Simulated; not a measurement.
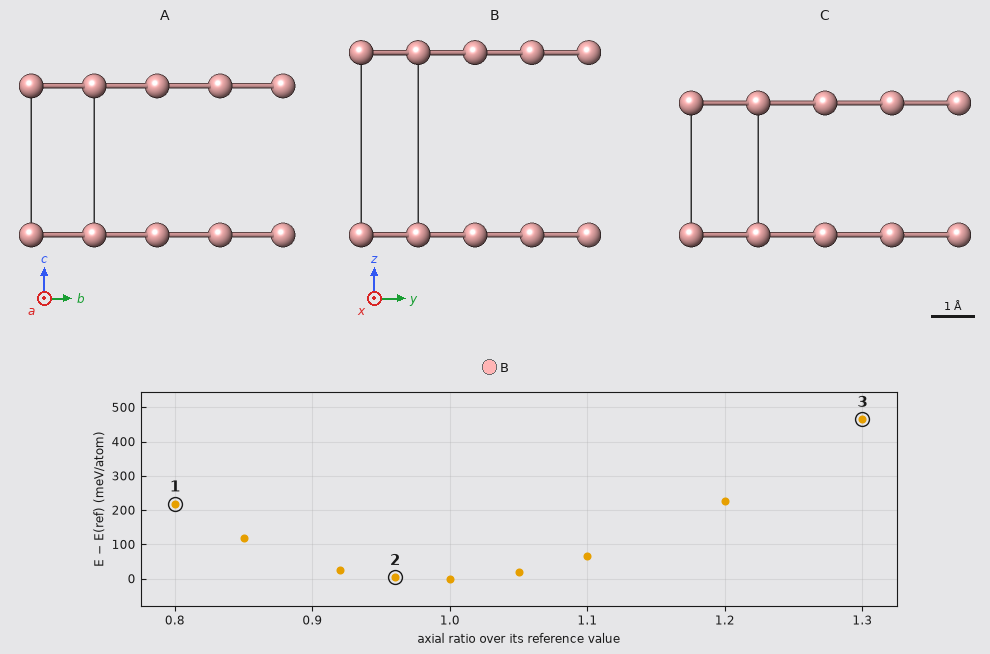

A crystal of B (P6/mmm): the ratio of the cell's length along z to its lengths across, counted as 1 for the reference, is changed at fixed volume (a c/a path), with the atoms kept at their fractional coordinates. x, y and z are the Cartesian axes of the input. The frames are shuffled; the numbered points of the plot belong to them. Style: ball-and-stick. Shown: the cell of the calculation, repeated 5 × 4 × 1 with one cell outlined, along the a axis.

Theory: DFT PBE+D3(BJ), scalar-relativistic, plane waves, PAW. Set-up: plane-wave cutoff 420 eV; k-point mesh 36 × 36 × 14; occupations gaussian; smearing width 0.15 eV; no spin polarisation. Energies (free energies at the smearing named) are counted from the cell as listed in its source, which wasn't relaxed.

Match the frames to the points.

Answer. Point 1 is frame C (the relative ratio 0.80, 218 meV/atom); 2 is frame A (the relative ratio 0.96, 4 meV/atom); 3 is frame B (the relative ratio 1.30, 465 meV/atom). Of the computed points the lowest is at the relative ratio 1.00, 0 meV/atom. The end points stand at 218 meV/atom (0.80) and 465 meV/atom (1.30). The distortion keeps the space group P6/mmm. At the relative ratio 1.30 the cell of the drawing goes a 1.702 → 1.560 Å, b 1.702 → 1.560 Å, c 3.635 → 4.330 Å.

Cost: 9 of the runs behind this (PBE+D3(BJ) single point) took 4.7 to 9.4 s of wall time each (median 5.1 s), on one thread (processor not recorded). The program was a development build.
